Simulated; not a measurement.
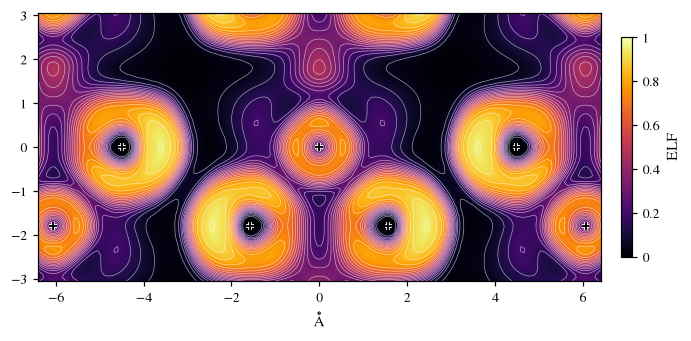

The electron localisation function on a plane through atoms (crosses mark nuclei in the plane).

Theory: DFT PBE+D3(BJ), scalar-relativistic, plane waves, PAW.

Candidates:
A. MoS2, a = 3.12 Å, b = 3.12 Å, c = 12.13 Å, α = 90.00°, β = 90.00°, γ = 120.00°. Space group P6₃/mmc; a structure from a database of computed crystals, not necessarily the ambient phase; changed on purpose from its base cell (biaxial strain in the a-b plane, c and atoms relaxed: -1.0 %); computed without spin polarisation.
B. HfO2 (slab), a = 3.11 Å, b = 3.11 Å, c = 41.93 Å, α = 90.00°, β = 90.00°, γ = 120.00°. 

Which system is this?

Answer. Candidate A: MoS2 on the (110) plane of the conventional cell, which holds Mo and S. Mo–S (2.39 Å): the ELF peaks at about 0.85 in the valence shell of S, 0.8 Å from its nucleus, and is about 0.45 at the midpoint.

Wall-clock times with 6 atoms in the input: PBE+D3(BJ) cell relaxation, 34 s; PBE+D3(BJ) relaxation, 48 s. They ran on one thread of Intel Xeon 6975P-C (Granite Rapids). The times give a sense of scale, and aren't a controlled comparison. The hosts were shared, and the program was a development build.
